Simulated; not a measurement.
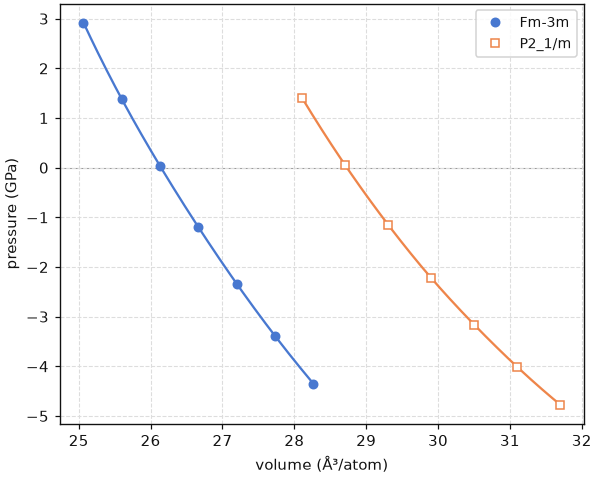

The plot gives the computed pressure against volume, with one curve for each structure, for Sb.

Method: plane-wave DFT, no spin polarisation; energies at scaled volumes of the given cell, shape and fractions fixed, counted from the fit's minimum, third-order Birch-Murnaghan fit. Level: PBEsol.

occupations Fermi–Dirac; smearing width 0.05 eV; potentials built-in PAW; wave cutoff 420 eV; density cutoff 1680 eV.

Settings that differ: Fm-3m: k mesh 10×10×10; P2_1/m: k mesh 9×6×6.

> Order the curves by fitted equilibrium volume, smallest first.

Fm-3m 26.148, P2_1/m 28.732 Å³/atom.

> Order the curves by fitted bulk modulus, smallest first.

P2_1/m 60.8, Fm-3m 63.5 GPa.

The computed values:

Fm-3m:
```csv
volume (Å³/atom),pressure (GPa)
25.07,2.92
25.60,1.38
26.13,0.03
26.67,-1.20
27.20,-2.34
27.73,-3.39
28.27,-4.35
```

P2_1/m:
```csv
volume (Å³/atom),pressure (GPa)
28.11,1.40
28.71,0.05
29.31,-1.15
29.90,-2.22
30.50,-3.16
31.10,-4.01
31.70,-4.77
```

Of two timed runs behind this (PBEsol equation of state), the shorter took 4.2 s of wall time and the longer 39 s, on 2 threads of AMD EPYC 7R43 (Zen 3) or Arm Neoverse V2. The hosts were shared, and the program was a development build.
